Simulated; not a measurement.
# Run report: SnS, field-gradient calculation

The run: field-gradient calculation of SnS (2 atoms in the cell). Method and program: DFT, PBE, PAW with the program's default frozen-core files, scalar-relativistic, no spin polarisation.

The structure derives from an entry of the Crystallography Open Database. Its volume is 0.94 times that of the source entry. It belongs to a series of runs on one base structure; here: volume scaled by 0.94, PAW files.

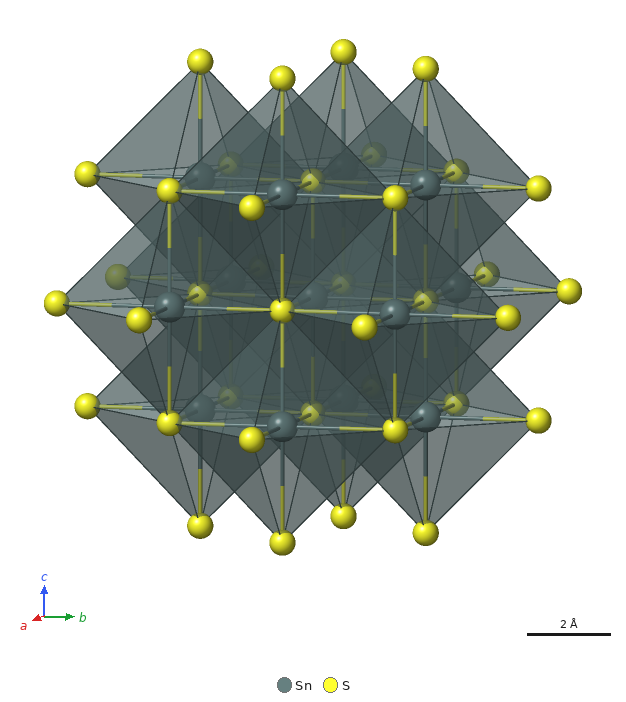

*The input geometry (polyhedral view of the cell 4 times as large as that of the calculation, set on its symmetry axes, seen slightly off an axis; polyhedra are completed across the faces of the cell).*

Input file
```yaml
crystal:
  lattice:
    - [0.0, 2.8407997153, 2.8407997153]
    - [2.8407997153, 0.0, 2.8407997153]
    - [2.8407997153, 2.8407997153, 0.0]
  atoms:
    - { symbol: Sn, position: [0.5, 0.5, 0.5] }
    - { symbol: S, position: [0.0, 0.0, 0.0] }
kpoints:
  mp_grid: { grid: [9, 9, 9] }
scf:
  occupations: { method: fermi_dirac, width: 0.03 }
hamiltonian:
  xc: pbe
  pseudopotentials: { kind: paw }
output:
  forces: true
  stress: true
  eigenvalues: true
  efg: { contact_densities: true }
  write_density: true
  write_potential: true
  elf: true
  volumetric_format: npy
```

Machine: 1 thread of Intel Xeon (Sapphire Rapids), 64 GiB of memory available, shared host.

Launch command:
```bash
dft run input.yaml --threads 1 --pin off --max-ram 3072MiB --backend cpu --events-out ev --progress --plain --runs-dir out
```

Output
```
Sn: output.efg is read without spin–orbit coupling, which moves field gradients at and beside such atoms by some per cent and up to a factor of two; PAW files take it under magnetization.noncollinear and magnetization.spin_orbit
Engine: dft, x86_64-unknown-linux-gnu
Pseudopotentials: kind: paw
Pseudopotential: Sn, paw, valence charge 14, recommended cutoff 420 eV (normal), Sn.paw
Pseudopotential: S, paw, valence charge 6, recommended cutoff 420 eV (normal), S.paw
Functional definition: PBE
  parameter kappa = 0.804
  parameter beta = 0.06672455060314922
  exchange = pbe_x(kappa = kappa, mu = beta*pi^2/3)
  correlation = pbe_c(beta = beta)
Crystal: 2 atoms, lattice volume = 45.851 Å³
Basis set: ecut = 420 eV, 893 PW (Γ), exchange–correlation on 54×54×54 points (8 copies of the dense FFT grid, shifted against one another)
Bands: 14, of which v1, the nominal top of the filled ones, is band 10 counted from 1 (9 counted from 0)
Symmetry: 48 space group operations
Space group: Fm-3m (ITA 225), of the structure as read, at distance tolerance 3.6e-5 Å
k-points: 35 of 729
Non-local potential: Sn, projectors of the file, l = 0: 2, l = 1: 2, l = 2: 2, l = 3: 2
Non-local potential: S, projectors of the file, l = 0: 2, l = 1: 2, l = 2: 2
PAW form: soft (Blöchl's): semilocal exchange-correlation on the pseudo side does not see the compensation charge
PAW one-centre angular grid: Sn, 590 points (default); XC on 64 Gauss nodes
PAW one-centre angular grid: S, 110 points (default); XC on 64 Gauss nodes
Initial density: superposition of atomic densities (neutral atoms: chi_scale 0, normalization atom), corrected by the library's trained network
Initial wavefunctions: pseudopotential atomic-orbital guess
Functional: x = pbe(κ = 0.804, μ = 0.2195149727645171), c = pbe(β = 0.06672455060314922)
SCF iter   1: F=—  HF=-6927.032687 eV  |F-HF|=—  |Δ(HF+E_count)|=         —  Δρ=6.14e-4  dr2=1.49e-4  ethr=1.77e-3  ⟨swp⟩=6.1  Hψ=2932  notcnv=0
preconditioner: auto → none  [insulator: Δε(μ)=0.589 eV  Ē_g=17.787 eV  σ=0.030 eV  W_gap=1.00  n_scr=14 (ndim 8)  ℏωp=24.5 eV  f_vac=0.000  D(μ)=0.00/eV (n_scr^D=0)  ε∞_Penn≈2.9]
SCF iter   2: F=—  HF=-6927.031511 eV  |F-HF|=—  |Δ(HF+E_count)|=   1.18e-3  Δρ=4.40e-4  dr2=5.93e-5  ethr=7.46e-7  ⟨swp⟩=2.9  Hψ=1205  notcnv=0
SCF iter   3: F=—  HF=-6927.031503 eV  |F-HF|=—  |Δ(HF+E_count)|=   8.78e-6  Δρ=1.52e-4  dr2=6.70e-6  ethr=2.96e-7  ⟨swp⟩=2.1  Hψ=828  notcnv=0
SCF iter   4: F=—  HF=-6927.031520 eV  |F-HF|=—  |Δ(HF+E_count)|=   1.71e-5  Δρ=5.72e-5  dr2=1.46e-6  ethr=3.35e-8  ⟨swp⟩=2.6  Hψ=821  notcnv=0
iter 5 did not close the SCF: its close was put off for the readings that it lacked (scf_convergence_deferred on its scf_iter line)
SCF iter   5: F=-6927.031519 eV  HF=-6927.031519 eV  |F-HF|=1.64e-8  |Δ(HF+E_count)|=   7.86e-7  Δρ=5.43e-6  dr2=1.52e-8  ethr=7.28e-9  ⟨swp⟩=2.1  Hψ=832  notcnv=0
SCF iter   6: F=-6927.031519 eV  HF=-6927.031519 eV  |F-HF|=2.22e-9  |Δ(HF+E_count)|=   6.12e-9  Δρ=1.92e-6  dr2=1.93e-9  ethr=7.62e-11  ⟨swp⟩=5.2  Hψ=2672  notcnv=0
SCF 1 converged in 6 iterations: F = -6927.031519 eV  dr2 = 1.93e-9
  greatest PAW one-centre occupation: 0.993 electrons in one spin orbital (limit 2), on the Sn atom at site 0 (counted from 0), in its partial waves of l = 2
```

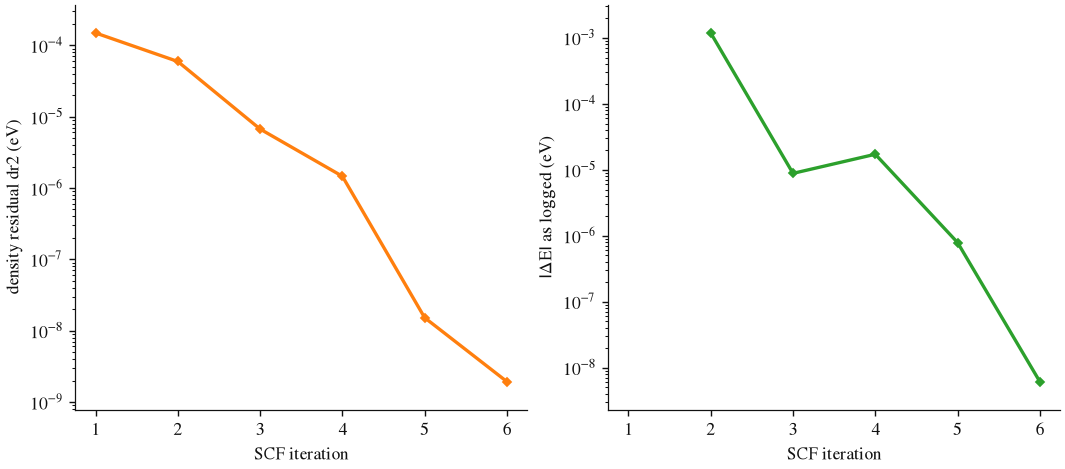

*Convergence of the self-consistent field: density residual dr2 and size of the energy change against the SCF iteration.*

The residual falls at every step.

```
SCF converged after 6 iterations
Free energy (F): -6927.031519 eV
Harris-Foulkes:  -6927.031519 eV  (|F-HF|=2.22e-9)
Internal energy: -6927.031517 eV  (E = F + TS)
E sigma→0 (E₀):  -6927.031518 eV
Entropy (-TS):   -0.000002 eV (-0.001 meV/atom)
Fermi energy:    9.884275 eV
--- Per-component energies (eV) ---
  E_band       = -85.018835
  E_kinetic    = 293.036171
  E_local      = -1008.988569  (includes V_loc(G=0)·N_el)
  E_nonlocal   = -4.172256
  E_hartree    = 587.042141
  E_xc         = -481.371308
  E_vxc        = -185.247855  (∫ρ·V_xc dr)
  E_paw        = -4732.657531  (= ΣΔE_a)
  E_vpaw       = -353.728504  (= ΣTr[D̂ρ^β])
  E_aug_tail   = 0.000001  (compensation charges beyond the density's cutoff)
  E_ewald      = -1579.920164
  E_smearing   = -0.000002  (= −TS)
  E_closure    = 0.000000  (closes the sum)
  Σ components = -6927.031519   (vs F -6927.031519, Δ=0.00e0)
--- Forces (eV/Å), atoms counted from 1 ---
  atom   1  Sn     0.00000000    -0.00000000     0.00000000
  atom   2  S     -0.00000000     0.00000000     0.00000000
  max |Σ_I F_I| component: 6.61e-29 eV/Å
--- Stress (GPa, compression-positive) ---
        5.605303      -0.000000      -0.000000
       -0.000000       5.605303      -0.000000
        0.000000      -0.000000       5.605303
  P = ⅓ Tr σ = 5.6053 GPa (56.053 kbar)
--- PAW observables at the nuclei: V_zz in 10²¹ V/m², potentials from the cell's mean, atoms counted from 1 ---
  atom   1  Sn V_zz =    -0.000000   η = 0.0000   by run symmetry: forbidden
            electrostatic potential = -8172.390652 V   contact ρ = 1236490.859620 e/Å³
  atom   2  S  V_zz =    -0.000000   η = 0.0000   by run symmetry: forbidden
            electrostatic potential = -1636.096809 V   contact ρ = 19771.990123 e/Å³
--- Band table (eV; the first three rows and the last of 35) ---
  k-point 0: bands = ["-12.0739", "-12.0739", "-12.0739", "-12.0671", "-12.0671", "-4.9262", "4.9842", "6.7610", "6.7610", "6.7610", "14.6842", "14.6842", "14.6842", "15.3922"]
  k-point 1: bands = ["-12.0734", "-12.0726", "-12.0726", "-12.0672", "-12.0672", "-4.8156", "4.2080", "6.7763", "6.7763", "7.4275", "13.6177", "13.8150", "13.8150", "15.6707"]
  k-point 2: bands = ["-12.0751", "-12.0751", "-12.0723", "-12.0616", "-12.0616", "-4.5051", "2.9474", "6.8272", "6.8272", "8.3594", "12.2762", "12.5723", "12.5723", "15.8954"]
  k-point 34: bands = ["-12.1037", "-12.0680", "-12.0658", "-12.0586", "-12.0411", "-3.2531", "2.2541", "4.2886", "4.3137", "8.4020", "11.4431", "13.8183", "14.2310", "16.9795"]
```

File rho_z.tsv
```
# z_ang	rho[e/angstrom^3]
# format = dft-planar-average/11
# lattice	0.000000000	2.840799715	2.840799715
# lattice	2.840799715	0.000000000	2.840799715
# lattice	2.840799715	2.840799715	0.000000000
# sites	2
# site	50	2.840799715	2.840799715	2.840799715
# site	16	0.000000000	0.000000000	0.000000000
0.000000	3.004561e-1
0.148796	3.022569e-1
0.297592	3.050946e-1
0.446389	3.036397e-1
0.595185	2.948215e-1
0.743981	2.814284e-1
0.892777	2.722049e-1
1.041573	2.797142e-1
1.190370	3.178745e-1
1.339166	3.986984e-1
1.487962	5.258588e-1
1.636758	6.850006e-1
1.785554	8.381032e-1
1.934351	9.336743e-1
2.083147	9.336743e-1
2.231943	8.381032e-1
2.380739	6.850006e-1
2.529535	5.258588e-1
2.678332	3.986984e-1
2.827128	3.178745e-1
2.975924	2.797142e-1
3.124720	2.722049e-1
3.273516	2.814284e-1
3.422313	2.948215e-1
3.571109	3.036397e-1
3.719905	3.050946e-1
3.868701	3.022569e-1
```

File v_z.tsv
```
# z_ang	v_es[eV]	v_tot[eV]
# format = dft-planar-average/11
# xc	pbe
# density_cutoff_ev	1680
# datasets	Sn=:simpson_from_first_knot:soft	S=:simpson_from_first_knot:soft
# lattice	0.000000000	2.840799715	2.840799715
# lattice	2.840799715	0.000000000	2.840799715
# lattice	2.840799715	2.840799715	0.000000000
# sites	2
# site	50	2.840799715	2.840799715	2.840799715
# site	16	0.000000000	0.000000000	0.000000000
0.000000	4.979832e0	-5.360642e0
0.148796	5.014205e0	-5.273682e0
0.297592	5.141990e0	-4.999750e0
0.446389	5.430902e0	-4.518792e0
0.595185	5.918724e0	-3.872866e0
0.743981	6.426145e0	-3.274375e0
0.892777	6.665085e0	-2.986970e0
1.041573	6.578287e0	-3.098981e0
1.190370	6.396142e0	-3.446822e0
1.339166	6.435585e0	-3.713765e0
1.487962	6.812984e0	-3.732269e0
1.636758	7.417555e0	-3.537010e0
1.785554	8.026408e0	-3.262466e0
1.934351	8.404627e0	-3.073402e0
2.083147	8.404627e0	-3.073402e0
2.231943	8.026408e0	-3.262466e0
2.380739	7.417555e0	-3.537010e0
2.529535	6.812984e0	-3.732269e0
2.678332	6.435585e0	-3.713765e0
2.827128	6.396142e0	-3.446822e0
2.975924	6.578287e0	-3.098981e0
3.124720	6.665085e0	-2.986970e0
3.273516	6.426145e0	-3.274375e0
3.422313	5.918724e0	-3.872866e0
3.571109	5.430902e0	-4.518792e0
3.719905	5.141990e0	-4.999750e0
3.868701	5.014205e0	-5.273682e0
```

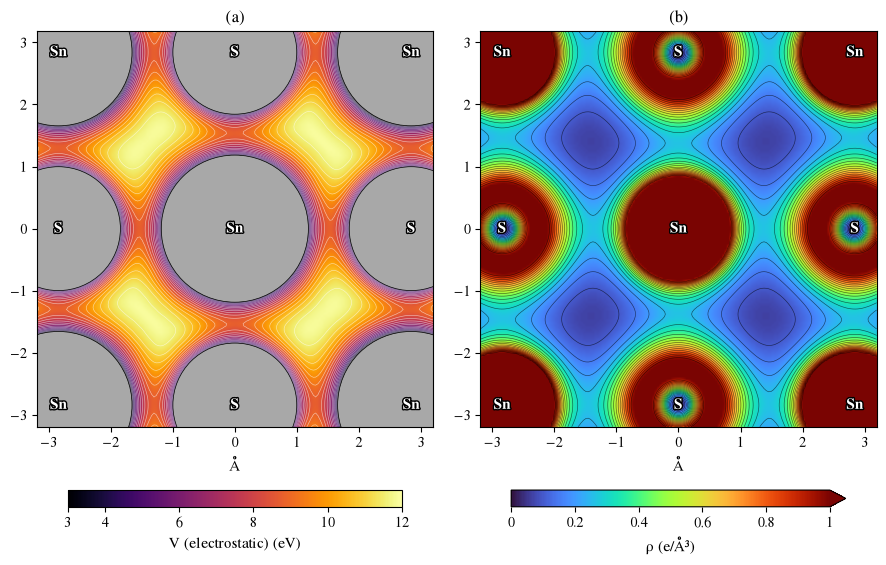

*(a) electrostatic potential (local pseudopotential plus Hartree) felt by an electron; (b) valence charge density (pseudo) on the (010) plane of the conventional cell. Grey discs, where drawn, cover atomic cores.*

Sn–S (2.84 Å): ρ at the midpoint is about 0.27 e/Å³. Away from the nuclei the density in this plane falls to 0.07 e/Å³ at its lowest. Outside the cores the potential energy rises away from the atoms and is highest about 1.9 Å from the nearest atoms; outside the discs it spans about 8 eV, and its zero is arbitrary. In a PAW calculation such maps are meaningful between the atoms, not at the nuclei.

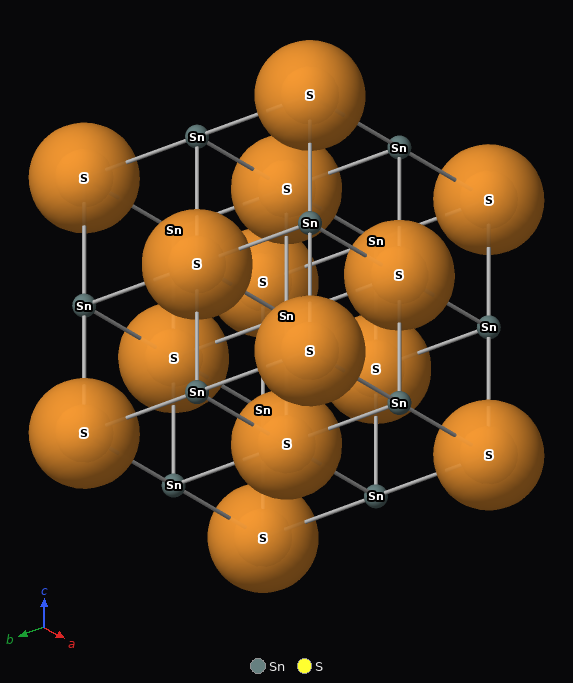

*Isosurface of the ELF at 0.75 (orange), seen at an oblique angle. Only the valence region is drawn (cores and ρ < 0.01 e/Å³ removed). Sticks mark near contacts. The outline is the cell set on symmetry axes.*

Values along the shortest contacts: Sn–S (2.84 Å): the ELF peaks at about 0.85 in the valence shell of S, 0.8 Å from its nucleus, and drops to about 0.30 between the two atoms.

Key numbers

| quantity | value |
| --- | --- |
| outcome | converged |
| space group (tolerance 0.01 Å) | Fm-3m (225) |
| electrons treated | 20 |
| free energy | −6927.0315 eV |
| Fermi energy | 9.884 eV |
| pressure | 5.61 GPa |
| field gradient V_zz (10²¹ V/m²) | zero at all sites |
| largest force (length of the vector) | under 0.001 eV/Å |
| wall time | 2.6 s |
| peak memory | 0.42 GiB |

Warnings of the run: the field gradients leave out spin–orbit coupling. The cell is under a pressure of 5.6 GPa at this level, so it is not at its equilibrium volume.
